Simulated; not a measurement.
## Band-structure calculation of WSe₂ (part 2 of 2)

Continued. System: WSe₂ (P-3m1, 12 atoms in the cell). Method: DFT r2SCAN, scalar-relativistic, plane waves, PAW, no spin polarisation; cutoff 500 eV, 12×12×1 k-mesh, Gaussian smearing of 0.02 eV. The structure derives from a Materials Project entry.

Geometry of the input (Å; fractional positions):
```
3.3146  0.0000  0.0000
-1.6573  2.8705  0.0000
0.0000  0.0000  36.5370
W  0.6667  0.3333  0.9063
W  0.6667  0.3333  0.2813
W  0.3333  0.6667  0.7187
W  0.3333  0.6667  0.0937
Se 0.3333  0.6667  0.9518
Se 0.3333  0.6667  0.3267
Se 0.6667  0.3333  0.7642
Se 0.6667  0.3333  0.1392
Se 0.3333  0.6667  0.8608
Se 0.3333  0.6667  0.2358
Se 0.6667  0.3333  0.6733
Se 0.6667  0.3333  0.0482
```

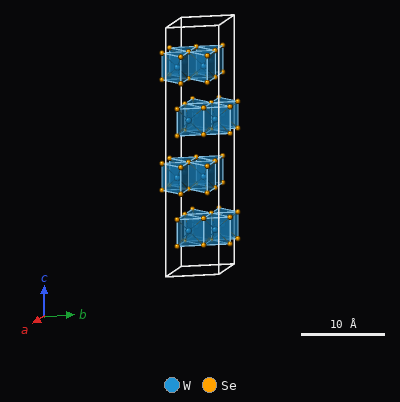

**Figure 1.** The structure as given in the input (polyhedral view of the 2 × 2 repeat of the cell, with the vacuum cut short, seen slightly off an axis; polyhedra are completed across the faces of the cell). An atom can appear more than once, as a periodic image.

The program's output, continued
```
SCF iter   1: F=—  HF=-85421.266587 eV  |F-HF|=—  |Δ(HF+E_count)|=         —  Δρ=4.75e-3  dr2=8.02e-2  dr2_τ=1.75e-1  ethr=1.77e-3  ⟨swp⟩=7.7  Hψ=9514  notcnv=0  defer=116
preconditioner: auto → Resta (q_TF=auto, 2.454 Å⁻¹)  ε∞=3.4  [insulator: Δε(μ)=1.417 eV  Ē_g=10.916 eV  σ=0.020 eV  W_gap=1.00  n_scr=106 (ndim 8)  ℏωp=16.9 eV  f_vac=0.306  D(μ)=0.00/eV (n_scr^D=0)  ε∞_Penn≈3.4  vacuum switching on, ρ_ref=8.6e-3 e/Å³]
SCF iter   2: F=—  HF=-85421.498034 eV  |F-HF|=—  |Δ(HF+E_count)|=   2.31e-1  Δρ=3.13e-3  dr2=2.97e-2  dr2_τ=2.48e-3  ethr=4.36e-5  ⟨swp⟩=3.0  Hψ=4843  notcnv=0  defer=445
SCF iter   3: F=—  HF=-85421.510219 eV  |F-HF|=—  |Δ(HF+E_count)|=   1.22e-2  Δρ=1.82e-3  dr2=1.36e-2  dr2_τ=5.04e-4  ethr=1.62e-5  ⟨swp⟩=2.5  Hψ=2689  notcnv=0  defer=441
SCF iter   4: F=—  HF=-85421.515551 eV  |F-HF|=—  |Δ(HF+E_count)|=   5.33e-3  Δρ=5.74e-4  dr2=1.40e-3  dr2_τ=7.07e-5  ethr=7.37e-6  ⟨swp⟩=2.5  Hψ=2544  notcnv=0  defer=441
SCF iter   5: F=—  HF=-85421.516188 eV  |F-HF|=—  |Δ(HF+E_count)|=   6.37e-4  Δρ=1.51e-4  dr2=1.75e-4  dr2_τ=1.42e-5  ethr=7.62e-7  ⟨swp⟩=2.5  Hψ=2823  notcnv=0  defer=441
SCF iter   6: F=—  HF=-85421.516206 eV  |F-HF|=—  |Δ(HF+E_count)|=   1.81e-5  Δρ=6.77e-5  dr2=1.20e-5  dr2_τ=1.33e-6  ethr=9.52e-8  ⟨swp⟩=2.8  Hψ=2576  notcnv=0  defer=441
SCF iter   7: F=—  HF=-85421.516344 eV  |F-HF|=—  |Δ(HF+E_count)|=   1.39e-4  Δρ=2.35e-5  dr2=7.61e-6  dr2_τ=1.38e-7  ethr=6.51e-9  ⟨swp⟩=2.8  Hψ=3070  notcnv=0  defer=441
SCF iter   8: F=—  HF=-85421.516347 eV  |F-HF|=—  |Δ(HF+E_count)|=   2.38e-6  Δρ=8.29e-6  dr2=4.02e-7  dr2_τ=2.27e-8  ethr=4.14e-9  ⟨swp⟩=2.0  Hψ=2383  notcnv=0  defer=441
SCF iter   9: F=-85421.516348 eV  HF=-85421.516347 eV  |F-HF|=1.42e-7  |Δ(HF+E_count)|=   5.89e-7  Δρ=3.79e-6  dr2=6.53e-8  dr2_τ=2.13e-9  ethr=5.43e-11  ⟨swp⟩=20.6  Hψ=20348  notcnv=0
SCF 1 converged in 9 iterations: F = -85421.516348 eV  dr2 = 6.53e-8
  greatest PAW one-centre occupation: 1.000 electrons in one spin orbital (limit 2), on the Se atom at site 10 (counted from 0), in its partial waves of l = 2
NSCF: frozen V_eff on 93 k-points
NSCF: frozen V_eff on 74 k-points
WARN: The output density's exchange-correlation potential varies sharply where the density is thin. Do not read a vacuum level from v_tot or v_xc, or from such a field of the output density. On a cell that repeats whose density bears no net charge and no dipole along the vacuum's axis use v_es (v_loc + v_h of the components); under efield.dipole_correction with no amplitude use v_es + v_field, which holds any external_charges[].barrier, or the levels of the report's work_function block, which leave it out; under a non-zero efield.amplitude the vacuum is tilted and has no level; on a cell that repeats and bears such a dipole with no correction it is tilted too, and efield.dipole_correction with no amplitude gives each side of its ramp a level where efield: is served; in a cell that repeats whose density bears a net charge (total_charge, or a fill off its count) it is curved and has none; of a slab under crystal.periodic whose density bears no net charge use v_es, which has a level on each side, short of where the two are joined; of another it falls or rises all the way out and has none; of a slab beside external_charges read slab_vacuum_level instead, which it has where they leave it neutral. The grid or the basis barely resolves most such structure, and the values can differ between equally converged runs; as a rule a tighter scf.convergence.dr2_threshold does not remove it. Where the density itself ripples (under the LDA too) a higher basis.ecutwfc lessens it. The files hold the spikes' plane waves up to the density's cutoff. Files: v_tot_of_output_density and the like, and their columns of v_z.tsv (output.write_potential); v_xc_of_output_density and the like, and their columns of v_comp_z.tsv (output.write_potential_components). Measured: with its Gaussian average of σ = 0.25 Å subtracted twice, the exchange-correlation potential is over 0.1 eV at 2063 of the grid points where the equally averaged density (valence and model cores) is under 1e-3 e/Å³, and 1.46 eV at the most among them, at an averaged density of 5.7e-8 e/Å³. The input density's (outcome.potential() and, of a run that writes arrays, v_tot and v_xc) is over 0.1 eV, so measured, at 736 points of its own thin density, 0.224 eV at the most. See output.write_potential in the manual, Limitations
SCF converged after 9 iterations
Free energy (F): -85421.516348 eV
Harris-Foulkes:  -85421.516347 eV  (|F-HF|=1.42e-7)
Internal energy: -85421.516348 eV  (E = F + TS)
E sigma→0 (E₀):  -85421.516348 eV
Fermi energy:    7.996351 eV
--- Per-component energies (eV) ---
  E_band       = -4515.566475
  E_kinetic    = 2759.083318
  E_local      = -158748.283755  (includes V_loc(G=0)·N_el)
  E_nonlocal   = -4753.071705
  E_hartree    = 78451.122803
  E_xc         = -1784.921621
  E_vxc        = -1889.060669  (∫ρ·V_xc dr)
  E_paw        = -49775.008023  (= ΣΔE_a)
  E_vpaw       = 1118.177748  (= ΣTr[D̂ρ^β])
  E_aug_tail   = -0.001923  (compensation charges beyond the density's cutoff)
  E_vtau       = 95.405145  (kinetic-family band-sum trace: ∫τ·v_τ [+ j·A + Jᵃ·Aᵃ] dr)
  E_ewald      = 48446.034516
  E_core_change = -16.469957  (= ΣΔE_core)
  E_smearing   = -0.000000  (= −TS)
  E_closure    = 0.000000  (closes the sum)
  Σ components = -85421.516348   (vs F -85421.516348, Δ=0.00e0)
--- Forces (eV/Å), atoms counted from 1 ---
  atom   1  W      0.00000000    -0.00000000    -0.00053711
  atom   2  W      0.00000000    -0.00000000     0.00072727
  atom   3  W      0.00000000     0.00000000    -0.00072727
  atom   4  W      0.00000000     0.00000000     0.00053711
  atom   5  Se     0.00000000     0.00000000     0.00179542
  atom   6  Se     0.00000000     0.00000000     0.00034118
  atom   7  Se     0.00000000    -0.00000000     0.00021552
  atom   8  Se    -0.00000000    -0.00000000     0.00230976
  atom   9  Se     0.00000000     0.00000000    -0.00230976
  atom  10  Se    -0.00000000     0.00000000    -0.00021552
  atom  11  Se     0.00000000    -0.00000000    -0.00034118
  atom  12  Se     0.00000000    -0.00000000    -0.00179542
  max |Σ_I F_I| component: 1.16e-17 eV/Å
--- Stress (GPa, compression-positive) ---
        0.026998       0.000000       0.000000
        0.000000       0.026998       0.000000
       -0.000000       0.000000       0.018634
  P = ⅓ Tr σ = 0.0242 GPa (0.242 kbar)
--- Band table (eV; the first three rows and the last of 19) ---
  k-point 0: bands = ["-68.8184", "-68.8184", "-68.8171", "-68.8171", "-41.2828", "-41.2828", "-41.2828", "-41.2828", "-41.2820", "-41.2820", "-41.2820", "-41.2820", "-41.2797", "-41.2797", "-41.2797", "-41.2797", "-41.2771", "-41.2771", "-41.2771", "-41.2771", "-41.2506", "-41.2506", "-41.2506", "-41.2506", "-41.2491", "-41.2491", "-41.2491", "-41.2491", "-41.2473", "-41.2473", "-41.2473", "-41.2473", "-41.2427", "-41.2427", "-41.2427", "-41.2427", "-41.2363", "-41.2363", "-41.2337", "-41.2336", "-41.2326", "-41.2326", "-41.2269", "-41.2269", "-32.4436", "-32.4436", "-32.4420", "-32.4420", "-32.3371", "-32.3371", "-32.3371", "-32.3371", "-32.3359", "-32.3359", "-32.3359", "-32.3359", "-8.3374", "-8.3079", "-8.2722", "-8.2437", "-7.0117", "-6.9570", "-6.8947", "-6.8472", "0.3994", "0.5611", "0.7700", "0.9498", "4.2169", "4.5510", "4.5510", "4.5535", "4.5535", "4.5560", "4.5560", "4.5575", "4.5575", "4.5943", "5.0946", "5.5884", "5.7141", "5.7141", "5.7210", "5.7210", "5.7285", "5.7285", "5.7337", "5.7337", "6.5845", "6.8645", "7.1169", "7.2706", "10.1743", "10.1743", "10.1805", "10.1805", "10.1896", "10.1896", "10.1952", "10.1952", "10.3249", "10.3249", "10.3537", "10.3537", "10.3826", "10.3826", "10.4025", "10.4025", "12.0626", "12.2179", "12.3933", "12.7485", "12.7645", "13.0947", "14.1567", "15.5146", "15.6238", "15.9209", "15.9421", "15.9599", "16.0427", "16.1846"]
  k-point 1: bands = ["-68.8177", "-68.8177", "-68.8164", "-68.8164", "-41.2827", "-41.2827", "-41.2825", "-41.2825", "-41.2821", "-41.2821", "-41.2817", "-41.2817", "-41.2797", "-41.2797", "-41.2794", "-41.2794", "-41.2771", "-41.2771", "-41.2768", "-41.2768", "-41.2507", "-41.2506", "-41.2506", "-41.2506", "-41.2493", "-41.2493", "-41.2492", "-41.2491", "-41.2474", "-41.2474", "-41.2473", "-41.2473", "-41.2428", "-41.2428", "-41.2427", "-41.2427", "-41.2362", "-41.2361", "-41.2335", "-41.2335", "-41.2325", "-41.2325", "-41.2267", "-41.2267", "-32.4403", "-32.4403", "-32.4387", "-32.4387", "-32.3529", "-32.3529", "-32.3518", "-32.3518", "-32.3408", "-32.3407", "-32.3396", "-32.3396", "-8.2306", "-8.2012", "-8.1657", "-8.1372", "-6.9576", "-6.9041", "-6.8435", "-6.7974", "0.5343", "0.6951", "0.9037", "1.0841", "4.0673", "4.2365", "4.2405", "4.2446", "4.2474", "4.3917", "4.6507", "4.6541", "4.6576", "4.6600", "4.7659", "5.0274", "5.5339", "5.5416", "5.5500", "5.5560", "5.7040", "5.7376", "5.8319", "6.0299", "6.5799", "6.8245", "7.0282", "7.1464", "9.9395", "9.9626", "9.9775", "9.9936", "9.9937", "10.0376", "10.0633", "10.0899", "10.1781", "10.2056", "10.2404", "10.2698", "10.3573", "10.3745", "10.3872", "10.3935", "12.3208", "12.5900", "12.9026", "13.2169", "13.2190", "13.4823", "14.3274", "15.6792", "15.7763", "16.0923", "16.2028", "16.4913", "16.5822", "16.6893"]
  k-point 2: bands = ["-68.8158", "-68.8158", "-68.8145", "-68.8145", "-41.2825", "-41.2825", "-41.2823", "-41.2823", "-41.2816", "-41.2816", "-41.2809", "-41.2809", "-41.2797", "-41.2797", "-41.2786", "-41.2786", "-41.2771", "-41.2771", "-41.2759", "-41.2759", "-41.2508", "-41.2508", "-41.2508", "-41.2508", "-41.2499", "-41.2498", "-41.2493", "-41.2492", "-41.2477", "-41.2477", "-41.2475", "-41.2475", "-41.2432", "-41.2432", "-41.2428", "-41.2428", "-41.2358", "-41.2357", "-41.2331", "-41.2330", "-41.2321", "-41.2321", "-41.2263", "-41.2263", "-32.4311", "-32.4311", "-32.4295", "-32.4295", "-32.3960", "-32.3960", "-32.3948", "-32.3948", "-32.3507", "-32.3507", "-32.3495", "-32.3495", "-7.9244", "-7.8956", "-7.8607", "-7.8326", "-6.8027", "-6.7532", "-6.6975", "-6.6555", "0.9106", "1.0671", "1.2726", "1.4530", "3.4723", "3.4802", "3.4895", "3.4973", "3.6830", "3.9118", "4.1410", "4.2863", "4.9261", "4.9318", "4.9383", "4.9432", "5.1108", "5.1204", "5.1307", "5.1379", "5.5038", "5.5956", "5.7671", "5.9868", "6.4703", "6.5976", "6.6948", "6.7449", "9.2668", "9.3794", "9.5312", "9.6838", "9.7981", "9.8633", "9.8972", "9.9114", "9.9373", "9.9681", "9.9906", "10.0422", "10.7575", "10.7865", "10.8165", "10.8370", "12.7450", "13.0945", "13.7652", "14.0684", "14.0937", "14.4522", "14.8739", "16.1457", "16.1811", "16.3190", "16.3428", "16.7029", "16.7909", "16.9202"]
  k-point 18: bands = ["-68.8067", "-68.8067", "-68.8054", "-68.8054", "-41.2811", "-41.2811", "-41.2796", "-41.2795", "-41.2794", "-41.2794", "-41.2792", "-41.2792", "-41.2778", "-41.2778", "-41.2767", "-41.2767", "-41.2747", "-41.2747", "-41.2741", "-41.2741", "-41.2528", "-41.2527", "-41.2515", "-41.2515", "-41.2504", "-41.2504", "-41.2503", "-41.2503", "-41.2492", "-41.2492", "-41.2483", "-41.2483", "-41.2442", "-41.2442", "-41.2438", "-41.2438", "-41.2341", "-41.2341", "-41.2311", "-41.2311", "-41.2303", "-41.2303", "-41.2244", "-41.2244", "-32.5122", "-32.5122", "-32.5110", "-32.5110", "-32.4847", "-32.4847", "-32.4835", "-32.4835", "-32.3873", "-32.3873", "-32.3857", "-32.3857", "-5.9717", "-5.9717", "-5.9678", "-5.9678", "-5.8181", "-5.8181", "-5.8137", "-5.8137", "1.4953", "1.5201", "1.5498", "1.5732", "1.6255", "1.6255", "1.6356", "1.6356", "2.5233", "2.5617", "2.6042", "2.6356", "3.0988", "3.0988", "3.1505", "3.1505", "3.6483", "3.6483", "3.7166", "3.7166", "4.6402", "4.6402", "4.6708", "4.6708", "7.0395", "7.0731", "7.1137", "7.1455", "8.7440", "8.7440", "8.7454", "8.7454", "9.8591", "10.0511", "10.2934", "10.4961", "10.7594", "10.7594", "10.7979", "10.7979", "12.1950", "12.1950", "12.2902", "12.2902", "13.3225", "13.5067", "13.5067", "13.6516", "13.6516", "13.6657", "14.0830", "14.4340", "16.3375", "16.3375", "16.6703", "16.6703", "17.7123", "17.7450"]
--- Löwdin populations: 12 sites ---
  site symbol       q [e]
     0      W     13.5691
     1      W     13.5686
     2      W     13.5686
     3      W     13.5691
     4     Se     16.1126
     5     Se     16.1098
     6     Se     16.1134
     7     Se     16.1126
     8     Se     16.1126
     9     Se     16.1134
    10     Se     16.1098
    11     Se     16.1126
  spilling = 0.004500 (of n_electrons = 184.000000)
```

Summary

```json
{"quantity": "outcome", "value": "converged"}
{"quantity": "space group (tolerance 0.01 Å)", "value": "P-3m1 (164)"}
{"quantity": "electrons treated", "value": "184"}
{"quantity": "free energy", "value": "−85421.5163 eV"}
{"quantity": "Fermi energy", "value": "7.996 eV"}
{"quantity": "gap on the k-point mesh", "value": "1.45 eV"}
{"quantity": "gap on the band path", "value": "1.45 eV"}
{"quantity": "pressure", "value": "0.02 GPa"}
{"quantity": "largest force (length of the vector)", "value": "0.002 eV/Å"}
{"quantity": "hardware", "value": "2 threads of AMD EPYC (Zen 3), 189 GiB of memory available, shared host"}
{"quantity": "wall time", "value": "9.4 min (CPU time 19 min)"}
{"quantity": "peak memory", "value": "3.2 GiB"}
```

Remarks

The program warns: the exchange-correlation potential is rough where the density is thin. Spin–orbit coupling is left out, which matters for W.
